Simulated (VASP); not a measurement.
## CaC₂: single-point calculation at one volume of an equation of state

CaC₂ (I4/mmm, 3 atoms in the cell), computed with Kohn-Sham DFT of a periodic cell, PBEsol, VASP PAW PBE potentials, recommended, no spin polarisation (VASP 6.6.1).

The structure derives from a Materials Project entry.

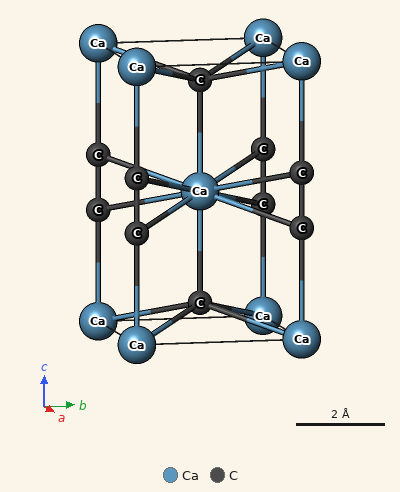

**Figure 1.** The input geometry (ball-and-stick view of the cell 2 times as large as that of the calculation, set on its symmetry axes, seen slightly off an axis). An atom can appear more than once, as a periodic image. Near neighbours in the periodic cell (some may lie outside the picture): Ca has 10 C at 2.58 to 2.81 Å; C has 1 C at 1.28 Å and 5 Ca at 2.58 to 2.81 Å.

Key numbers:

| quantity | value |
| --- | --- |
| outcome | converged |
| space group (tolerance 0.01 Å) | I4/mmm (139) |
| electrons treated | 18 |
| free energy | −21.1629 eV |
| gap on the k-point mesh | 1.14 eV |
| pressure | −3.61 GPa |
| largest force (length of the vector) | 1.033 eV/Å |
| hardware | 1 thread of AMD EPYC (Zen 3), 1656 GiB of memory available, shared host |
| wall time | 35 s |
| peak memory | 0.16 GiB |

INCAR:
```
PREC     = Accurate       # precision mode
ENCUT    = 520            # plane-wave cutoff, eV
EDIFF    = 1E-7           # SCF threshold, eV
ISMEAR   = 0              # smearing method
SIGMA    = 0.02           # smearing width, eV
LREAL    = F              # projectors in reciprocal space
LASPH    = T              # aspherical terms in the spheres
NELM     = 60             # most SCF steps
ALGO     = Normal         # electronic algorithm
ISIF     = 2              # what is computed and relaxed
LWAVE    = F              # write WAVECAR
LCHARG   = F              # write CHGCAR
GGA      = PS             # functional
```

KPOINTS:
```
regular mesh
0
Gamma
  8 8 8
```

POSCAR:
```
CaC2                                    
1.0
   -1.9376460484      1.9376460484      3.2143217989
    1.9376460484     -1.9376460484      3.2143217989
    1.9376460484      1.9376460484     -3.2143217989
  Ca              C             
     1     2
Direct
     0.0000000000000000    0.0000000000000000    0.0000000000000000
     0.4006017426888984    0.4006017426888984    0.0000000000000000
     0.5993982573111016    0.5993982573111016    0.0000000000000000
```

Run as:
```bash
cat potpaw_PBE.64/Ca_sv/POTCAR potpaw_PBE.64/C/POTCAR > POTCAR
mpirun -np 1 vasp_std > vasp.out
```

OSZICAR:
```
N       E                     dE             d eps       ncg     rms          rms(c)
DAV:   1     0.122343654798E+03    0.12234E+03   -0.90275E+03  1534   0.131E+03
DAV:   2    -0.160807176017E+02   -0.13842E+03   -0.13348E+03  1828   0.310E+02
DAV:   3    -0.231179051322E+02   -0.70372E+01   -0.70054E+01  2052   0.688E+01
DAV:   4    -0.234250802128E+02   -0.30718E+00   -0.30700E+00  2781   0.128E+01
DAV:   5    -0.234266900773E+02   -0.16099E-02   -0.16097E-02  2057   0.987E-01    0.853E+00
DAV:   6    -0.213408613319E+02    0.20858E+01   -0.49670E+00  1829   0.132E+01    0.417E+00
DAV:   7    -0.211673761880E+02    0.17349E+00   -0.13431E+00  2371   0.679E+00    0.165E+00
DAV:   8    -0.211684719743E+02   -0.10958E-02   -0.21788E-01  1909   0.334E+00    0.433E-01
DAV:   9    -0.211623813821E+02    0.60906E-02   -0.31618E-02  2010   0.117E+00    0.128E-01
DAV:  10    -0.211628631178E+02   -0.48174E-03   -0.39795E-03  2444   0.438E-01    0.609E-02
DAV:  11    -0.211629468389E+02   -0.83721E-04   -0.15789E-04  2131   0.987E-02    0.503E-02
DAV:  12    -0.211628919757E+02    0.54863E-04   -0.25310E-04  1949   0.127E-01    0.730E-03
DAV:  13    -0.211628933485E+02   -0.13728E-05   -0.20015E-05  2503   0.342E-02    0.412E-03
DAV:  14    -0.211628931544E+02    0.19410E-06   -0.61737E-07  1934   0.776E-03    0.245E-03
DAV:  15    -0.211628928758E+02    0.27861E-06   -0.12760E-07  1522   0.363E-03    0.568E-04
DAV:  16    -0.211628928615E+02    0.14266E-07   -0.47737E-08  1287   0.174E-03
   1 F= -.21162893E+02 E0= -.21162893E+02  d E =-.217587E-20
```

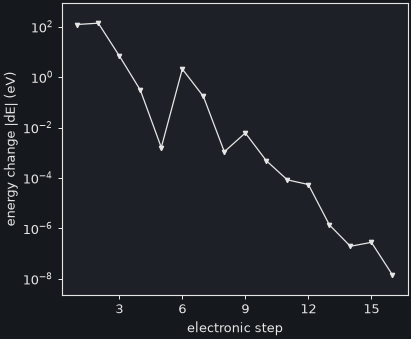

**Figure 2.** Convergence of the self-consistent field: energy change |dE| against the electronic step. It takes 16 electronic steps. The density is held fixed in the first few steps, and dE rises again when its update begins.

Parts of OUTCAR:
```
PREC = Accurate
   ENCUT = 520
   EDIFF = 1E-7
   ISMEAR = 0
   LREAL = F
   LASPH = T
   NELM = 60
   ISIF = 2
   GGA = PS

 ion  position               nearest neighbor table
   1  0.000  0.000  0.000-   2 2.58   3 2.58
   2  0.401  0.401  0.000-   3 1.28   1 2.58
   3  0.599  0.599  0.000-   2 1.28   1 2.58

  LATTYP: Found a body centered tetragonal cell.
 ALAT       =     3.8752920968
 C/A-ratio  =     1.6588797534

  Lattice vectors:

 A1 = (  -1.9376460484,   1.9376460484,   3.2143217989)
 A2 = (   1.9376460484,  -1.9376460484,   3.2143217989)
 A3 = (   1.9376460484,   1.9376460484,  -3.2143217989)

Analysis of symmetry for initial positions (statically):
=====================================================================
 Subroutine PRICEL returns:
 Original cell was already a primitive cell.

 Routine SETGRP: Setting up the symmetry group for a
 body centered tetragonal supercell.

 Subroutine GETGRP returns: Found 16 space group operations
 (whereof 16 operations were pure point group operations)
 out of a pool of 16 trial point group operations.

The static configuration has the point symmetry D_4h.

Analysis of symmetry for dynamics (positions and initial velocities):
=====================================================================
 Subroutine PRICEL returns:
 Original cell was already a primitive cell.

 Routine SETGRP: Setting up the symmetry group for a
 body centered tetragonal supercell.

 Subroutine GETGRP returns: Found 16 space group operations
 (whereof 16 operations were pure point group operations)
 out of a pool of 16 trial point group operations.

The dynamic configuration has the point symmetry D_4h.

 Subroutine INISYM returns: Found 16 space group operations
 (whereof 16 operations are pure point group operations),
 and found     1 'primitive' translations

----------------------------------------------------------------------------------------

                                     Primitive cell

  volume of cell :      48.2723

  direct lattice vectors                    reciprocal lattice vectors
    -1.937646048  1.937646048  3.214321799     0.000000000  0.258045065  0.155553809
     1.937646048 -1.937646048  3.214321799     0.258045065  0.000000000  0.155553809
     1.937646048  1.937646048 -3.214321799     0.258045065  0.258045065  0.000000000

  length of vectors
     4.223838189  4.223838189  4.223838189     0.301304237  0.301304237  0.364930830

  position of ions in fractional coordinates (direct lattice)
     0.000000000  0.000000000  0.000000000
     0.400601743  0.400601743  0.000000000
     0.599398257  0.599398257  0.000000000

  ion indices of the primitive-cell ions
   primitive index   ion index
                 1           1
                 2           2
                 3           3

----------------------------------------------------------------------------------------

 KPOINTS: regular mesh

Automatic generation of k-mesh.
 Grid dimensions read from file:
 generate k-points for:    8    8    8

 Generating k-lattice:

  Cartesian coordinates                     Fractional coordinates (reciprocal lattice)
     0.000000000  0.032255633  0.019444226     0.125000000  0.000000000 -0.000000000
     0.032255633  0.000000000  0.019444226     0.000000000  0.125000000 -0.000000000
     0.032255633  0.032255633  0.000000000     0.000000000  0.000000000  0.125000000

  Length of vectors
     0.037663030  0.037663030  0.045616354

  Shift w.r.t. Gamma in fractional coordinates (k-lattice)
     0.000000000  0.000000000  0.000000000

 Subroutine IBZKPT returns following result:
 ===========================================

 Found     59 irreducible k-points:

 Following reciprocal coordinates:
            Coordinates               Weight
  0.000000  0.000000  0.000000      1.000000
  0.125000  0.000000 -0.000000      8.000000
  0.250000  0.000000 -0.000000      8.000000
  0.375000  0.000000 -0.000000      8.000000
  0.500000  0.000000 -0.000000      4.000000
  0.125000  0.125000 -0.000000      8.000000
  0.250000  0.125000 -0.000000     16.000000
  0.375000  0.125000 -0.000000     16.000000
  0.500000  0.125000 -0.000000     16.000000
 -0.375000  0.125000  0.000000     16.000000
 -0.250000  0.125000  0.000000     16.000000
 -0.125000  0.125000  0.000000      4.000000
  0.250000  0.250000 -0.000000      8.000000
  0.375000  0.250000 -0.000000     16.000000
  0.500000  0.250000 -0.000000     16.000000
 -0.375000  0.250000  0.000000     16.000000
 -0.250000  0.250000  0.000000      4.000000
  0.375000  0.375000 -0.000000      8.000000
  0.500000  0.375000 -0.000000     16.000000
 -0.375000  0.375000  0.000000      4.000000
  0.500000  0.500000 -0.000000      2.000000
  0.125000  0.125000  0.125000      8.000000
  0.250000  0.125000  0.125000     16.000000
  0.375000  0.125000  0.125000      8.000000
 [... further k-points ...]
   k-points           NKPTS =     59   k-points in BZ     NKDIM =     59   number of bands    NBANDS=     13
   number of dos      NEDOS =    301   number of ions     NIONS =      3
   total plane-waves  NPLWV =  32768
   dimension x,y,z NGX =    32 NGY =   32 NGZ =   32
   dimension x,y,z NGXF=    64 NGYF=   64 NGZF=   64
   ions per type =               1   2
   NGX,Y,Z   is equivalent  to a cutoff of  12.59, 12.59, 12.59 a.u.
   NGXF,Y,Z  is equivalent  to a cutoff of  25.19, 25.19, 25.19 a.u.
 SYSTEM =  unknown system
   PREC   = accura    normal or accurate (medium, high low for compatibility)
   ISTART =      0    job   : 0-new  1-cont  2-samecut
   ICHARG =      2    charge: 1-file 2-atom 10-const
   ISPIN  =      1    spin polarized calculation?
   LNONCOLLINEAR =      F non collinear calculations
   LSORBIT =      F    spin-orbit coupling
   LASPH  =      T    aspherical Exc in radial PAW
   ENCUT  =  520.0 eV  38.22 Ry    6.18 a.u.   7.85  7.85  7.85*2*pi/ulx,y,z
   NELM   =     60;   NELMIN=  2; NELMDL= -5     # of ELM steps
   EDIFF  = 0.1E-06   stopping-criterion for ELM
   LREAL  =      F    real-space projection
   EDIFFG = 0.1E-05   stopping-criterion for IOM
   NSW    =      0    number of steps for IOM
   IBRION =     -1    ionic relax: 0-MD 1-quasi-New 2-CG
   NFREE  =      0    steps in history (QN), initial steepest desc. (CG)
   ISIF   =      2    stress and relaxation
   ISYM   =      2    0-nonsym 1-usesym 2-fastsym
   POTIM  = 0.5000    time-step for ionic-motion
   TEBEG  =    0.0;   TEEND  =   0.0 temperature during run
   PSTRESS=    0.0 pullay stress
   NELECT =      18.0000    total number of electrons
   NUPDOWN=      -1.0000    fix difference up-down
   EMIN   =  10.00;   EMAX   =-10.00  energy-range for DOS
   EFERMI =   0.00;   METHOD = LEGACY
   ISMEAR =     0;   SIGMA  =   0.02  broadening in eV -4-tet -1-fermi 0-gaus
   EFERMI_NEDOS =   21; number of points for ismear=-14 and -15
   IALGO  =     38    algorithm
   IMIX   =      4    mixing-type and parameters
     AMIX     =   0.40;   BMIX     =  1.00
     AMIX_MAG =   1.60;   BMIX_MAG =  1.00
  volume/ion in A,a.u.               =      16.09       108.59
  Fermi-wavevector in a.u.,A,eV,Ry     =   1.178328  2.226717 18.891107  1.388457
  Thomas-Fermi vector in A             =   2.314659
   LORBIT       =      0    0 simple, 1 ext, 2 COOP (PROOUT), +10 PAW based schemes
   GGA     = PS    functional components
   LHFCALC =     F    Hartree Fock is set to
   AEXX    =    0.0000 exact exchange contribution
   IVDW    =     0    specifies the selected vdW correction
   LEPSILON=     F    determine dielectric tensor
   LRPA    =     F    only Hartree local field effects (RPA)
 non-spin polarized calculation
 Gauss-broadening in eV      SIGMA  =   0.02
  energy-cutoff  :      520.00
  volume of cell :       48.27
 maximum number of plane-waves:      1312
   NGX = 15   NGY = 15   NGZ = 15

 number of electron      18.0000001 magnetization

 Free energy of the ion-electron system (eV)
  ---------------------------------------------------
  ext. energy  EPLUGINS =         0.00000000
  ---------------------------------------------------
  free energy    TOTEN  =       -21.16289286 eV

  energy without entropy =      -21.16289286  energy(sigma->0) =      -21.16289286

 E-fermi :   1.4850     XC(G=0):  -9.5777     alpha+bet :-10.3500

 val. band max:        1.3636049511   @ k =   0.5000   0.5000   0.5000
 cond. band min:       2.5068037538   @ k =   0.5000   0.5000  -0.0000
 fundamental gap:      1.1431988027
 Fermi energy:         1.4850306628

 k-point     1 :       0.0000    0.0000    0.0000
  band No.  band energies     occupation
      1     -37.4205      2.00000
      2     -18.5136      2.00000
      3     -18.5136      2.00000
      4     -18.3959      2.00000
      5     -11.3833      2.00000
      6      -1.3287      2.00000
      7      -0.9504      2.00000
      8       0.4764      2.00000
      9       0.4764      2.00000
     10       4.4494      0.00000
     11       4.4494      0.00000
     12       5.6735      0.00000
     13       6.4932      0.00000

 k-point     2 :       0.1250    0.0000   -0.0000
  band No.  band energies     occupation
      1     -37.4189      2.00000
      2     -18.5360      2.00000
      3     -18.5131      2.00000
      4     -18.4021      2.00000
      5     -11.3168      2.00000
      6      -1.7865      2.00000
      7      -0.6091      2.00000
      8       0.3208      2.00000
      9       0.3247      2.00000
     10       4.5640      0.00000
     11       4.6788      0.00000
     12       5.8775      0.00000
     13       6.8419      0.00000

 k-point     3 :       0.2500    0.0000   -0.0000
  band No.  band energies     occupation
      1     -37.4153      2.00000
      2     -18.5911      2.00000
      3     -18.5120      2.00000
      4     -18.4149      2.00000
      5     -11.1536      2.00000
      6      -2.3611      2.00000
      7      -0.5677      2.00000
      8       0.0018      2.00000
      9       0.2609      2.00000
     10       4.9477      0.00000
     11       5.3043      0.00000
     12       6.4429      0.00000
     13       7.6611      0.00000

 k-point     4 :       0.3750    0.0000   -0.0000
  band No.  band energies     occupation
      1     -37.4116      2.00000
      2     -18.6463      2.00000
      3     -18.5108      2.00000
      4     -18.4261      2.00000
      5     -10.9860      2.00000
      6      -2.7950      2.00000
      7      -0.8421      2.00000
      8      -0.2776      2.00000
      9       0.4403      2.00000
     10       5.5846      0.00000
     11       6.2202      0.00000
     12       7.2154      0.00000
     13       7.9345      0.00000

 k-point     5 :       0.5000    0.0000   -0.0000
  band No.  band energies     occupation
      1     -37.4100      2.00000
      2     -18.6691      2.00000
      3     -18.5103      2.00000
      4     -18.4304      2.00000
      5     -10.9150      2.00000
      6      -2.9588      2.00000
      7      -0.9656      2.00000
      8      -0.3838      2.00000
      9       0.5236      2.00000
     10       6.0638      0.00000
     11       7.0840      0.00000
     12       7.4313      0.00000
     13       7.6640      0.00000

 [... the levels of 18 k-points are left out ...]

 k-point    24 :       0.3750    0.1250    0.1250
  band No.  band energies     occupation
      1     -37.4070      2.00000
      2     -18.6419      2.00000
      3     -18.5622      2.00000
      4     -18.4298      2.00000
      5     -10.9670      2.00000
      6      -2.6267      2.00000
      7      -0.8839      2.00000
      8      -0.6844      2.00000
      9       0.7707      2.00000
     10       5.1358      0.00000
     11       5.2986      0.00000
     12       8.0517      0.00000
     13       8.4741      0.00000

 [... further k-points ...]

------------------------ aborting loop because EDIFF is reached ----------------------------------------

  FORCE on cell =-STRESS in cart. coord.  units (eV):
  Direction    XX          YY          ZZ          XY          YZ          ZX
  --------------------------------------------------------------------------------------
  -------------------------------------------------------------------------------------
  Total       -0.5348591     -0.5348591     -2.1954877      0.0000000      0.0000000      0.0000000
  in kB      -17.7521800    -17.7521800    -72.8690902      0.0000000      0.0000000      0.0000000
  external PRESSURE =     -36.1244834 kB  Pullay stress =       0.0000000 kB

 VOLUME and BASIS-vectors are now :
 -----------------------------------------------------------------------------
  energy-cutoff  :      520.00
  volume of cell :       48.27
      direct lattice vectors                 reciprocal lattice vectors
    -1.937646048  1.937646048  3.214321799     0.000000000  0.258045065  0.155553809
     1.937646048 -1.937646048  3.214321799     0.258045065  0.000000000  0.155553809
     1.937646048  1.937646048 -3.214321799     0.258045065  0.258045065  0.000000000

 POSITION                                       TOTAL-FORCE (eV/Angst)
 -----------------------------------------------------------------------------------
      0.00000      0.00000      0.00000        -0.000000     -0.000000      0.000000
      0.00000      0.00000      2.57533         0.000000      0.000000      1.033169
      0.00000      0.00000      3.85332        -0.000000     -0.000000     -1.033169
 -----------------------------------------------------------------------------------
    total drift:                               -0.000000     -0.000000      0.000000

  FREE ENERGIE OF THE ION-ELECTRON SYSTEM (eV)
  ---------------------------------------------------
  free  energy   TOTEN  =       -21.1628928615 eV

  energy  without entropy=      -21.1628928615  energy(sigma->0) =      -21.16289286
```

CONTCAR:
```
CaC2
   1.00000000000000
    -1.9376460484000000    1.9376460484000000    3.2143217988999999
     1.9376460484000000   -1.9376460484000000    3.2143217988999999
     1.9376460484000000    1.9376460484000000   -3.2143217988999999
  Ca              C
     1     2
Direct
     0.0000000000000000    0.0000000000000000    0.0000000000000000
     0.4006017426888988    0.4006017426888988    0.0000000000000000
     0.5993982573111012    0.5993982573111012    0.0000000000000000

  0.00000000E+00  0.00000000E+00  0.00000000E+00
  0.00000000E+00  0.00000000E+00  0.00000000E+00
  0.00000000E+00  0.00000000E+00  0.00000000E+00
```

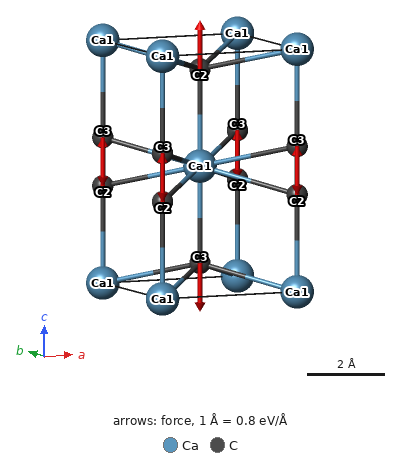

**Figure 3.** Forces on the atoms as red arrows (ball-and-stick view of the cell 2 times as large as that of the calculation, set on its symmetry axes, seen slightly off an axis; atoms are numbered from 1 in the order of the input). The largest act on C2, C3 (1.03 eV/Å). The geometry is not a stationary point of this energy.
